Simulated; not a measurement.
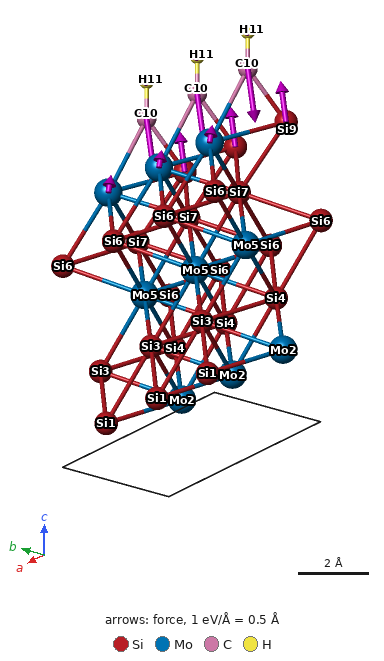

Starting geometry of a slab of composition Si6Mo3HC (cut from the I4/mmm phase) with the computed forces as purple arrows. A ball-and-stick model of the 3 × 1 repeat of the cell, outlined in the plane, without the vacuum, seen from a free direction.

Case: CH put at a bridge Si-Mo site. The slab is the (1 0 1) face of Si2Mo with CH on it. 4 atoms are held fixed.

Computed with DFT PBEsol, scalar-relativistic, plane waves, PAW.

Input file:
```yaml
crystal:
  lattice:
    - [3.1900701656, 0.0, 0.0]
    - [-1.5950350828, 4.223464079, 0.0]
    - [0.0, 0.0, 27.987070347]
  atoms:
    - { symbol: Si, position: [0.4298983556, 0.8597967113, 0.3037116746] }
    - { symbol: Mo, position: [0.1426273686, 0.2852547373, 0.3390747277] }
    - { symbol: Si, position: [0.8553563816, 0.7107127633, 0.3744377809] }
    - { symbol: Si, position: [0.5725257243, 0.1450514487, 0.4092542297] }
    - { symbol: Mo, position: [0.2844988467, 0.5690762704, 0.4444830803] }
    - { symbol: Si, position: [0.9983956565, 0.9967586951, 0.4805710113] }
    - { symbol: Si, position: [0.7135468455, 0.4269293001, 0.5157278907] }
    - { symbol: Mo, position: [0.4216757594, 0.8438466427, 0.5478233465] }
    - { symbol: Si, position: [0.131913897, 0.2624964958, 0.5800059551] }
    - { symbol: C, position: [1.2767948282, 0.5531715693, 0.6307436701] }
    - { symbol: H, position: [1.2767948282, 0.5531715693, 0.6700475339] }
basis:
  ecutwfc: 420
kpoints:
  mp_grid: { grid: [10, 7, 1] }
hamiltonian:
  xc: pbesol
scf:
  occupations: { method: gaussian, width: 0.1 }
output:
  forces: true
  eigenvalues: true
  write_density: true
  write_potential: true
  elf: true
  volumetric_format: npy
relax:
  adjacent_minimum: "off"
  f_tol: 0.03
  max_steps: 70
  constraints: [{ sites: [0, 1, 2, 3] }]
efield:
  axis: 3
  dipole_correction: true
  ramp_width: 0.04
```

Command:
```bash
dft run input.yaml --threads 4 --pin off --max-ram 10240MiB --backend cpu --events-out ev --progress --plain --runs-dir out
```

Is this structure relaxed? If not, where do the atoms go?

Answer. It isn't relaxed: the largest force vector, on C10, is 3.18 eV/Å. The final displacements follow the starting forces only in part (cosine between the two patterns 0.46). H11 moves most: 0.83 Å at 55° to the normal (−c side). Largest moves by element: H 0.83 Å, C 0.56 Å, Si 0.17 Å, Mo 0.08 Å. The lattice vectors keep their values. Among the contacts that change: Mo8–C10 2.625 → 2.012 Å, Si7–Si9 2.501 → 2.592 Å, Si6–Mo8 2.551 → 2.638 Å, Si9–C10 1.877 → 1.818 Å. Among the angles between lasting bonds that change: Mo8–C10–Si9 68.7° → 88.0°, Si7–Si9–C10 111.2° → 96.0°, Mo8–C10–H11 152.1° → 138.3°. After 6 accepted moves (7 points after the start) the energy has fallen by 1.337 eV per cell of the calculation. Largest force component left free by the constraints: 3.1 eV/Å at the start, 0.012 eV/Å at the end. 1 step only repeated the SCF at the same geometry.

Limits of the set-up: the periodic images lie only 3.2 Å apart, so the values are limited by the cell's size.

The PBEsol relaxation behind this (11 atoms in its input) took 2.4 min of wall time on 4 threads of Intel Xeon Platinum 8259CL (Skylake/Cascade Lake), with a peak memory of 1.1 GiB. The host was shared, and the program was a development build.
